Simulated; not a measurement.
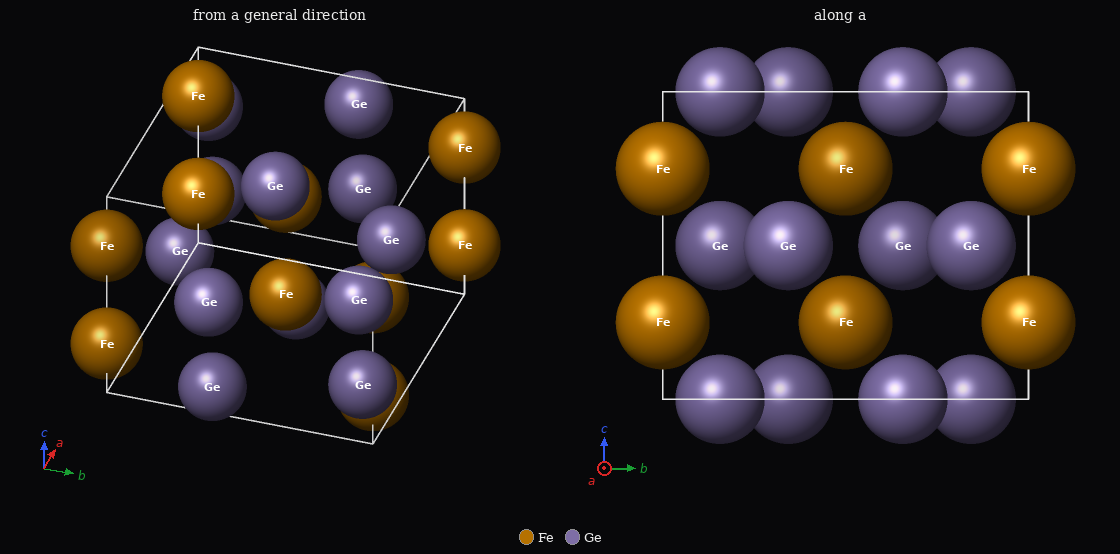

An orthographic spheres-only view of the structure, from a general direction and along the a axis. One conventional unit cell is outlined, and atoms on its boundary appear in each equivalent place.

### Determine the stoichiometry.

FeGe2. The cell holds 4 Fe, 8 Ge, counting shared atoms by their share.

### Lattice type?

Body-centred tetragonal.

### Name the space group.

I4/mcm (No. 140), with Fe on 4a and Ge on 8h.

Provenance: a structure listed in the Materials Project. The geometry is the end of a relaxation with DFT PBEsol, scalar-relativistic, plane waves, PAW.

A run of the PBEsol cell relaxation behind this took 7.1 min of wall time on one thread of Intel Xeon Platinum 8259CL (Skylake/Cascade Lake). Shared host; development build.
